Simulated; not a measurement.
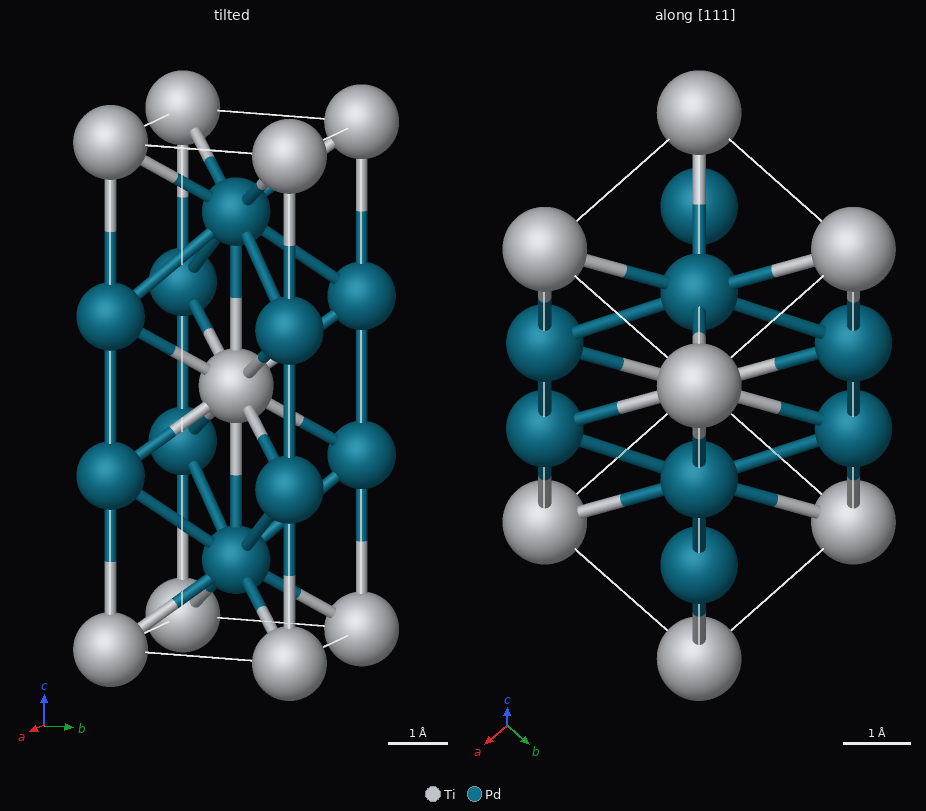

The image is a ball-and-stick drawing of a crystal, viewed slightly off an axis and along [111]. One conventional unit cell is outlined, and atoms on its boundary appear in each equivalent place.

- The compound is TiPd$_{2}$.
- Space group: I4/mmm (No. 139). Lattice: body-centred tetragonal.
- Atoms per cell: 6 (2 Ti, 4 Pd).
- The coordination, counted out to bonding distance, is Ti 10 and Pd 10. Not all metal-metal contacts are counted.

The cell started as a structure listed in the Materials Project. Earlier steps of the study may have refined or changed the cell and positions. A calculation with the program used it as input.

At this level of theory the cell isn't at rest (stretched, at -8 GPa), so its distances can differ from those at equilibrium, the more so the softer the solid.

Timing: the run behind this (3 atoms in its input) needed 36 s (wall time) on one thread (processor not recorded). The program was a development build.
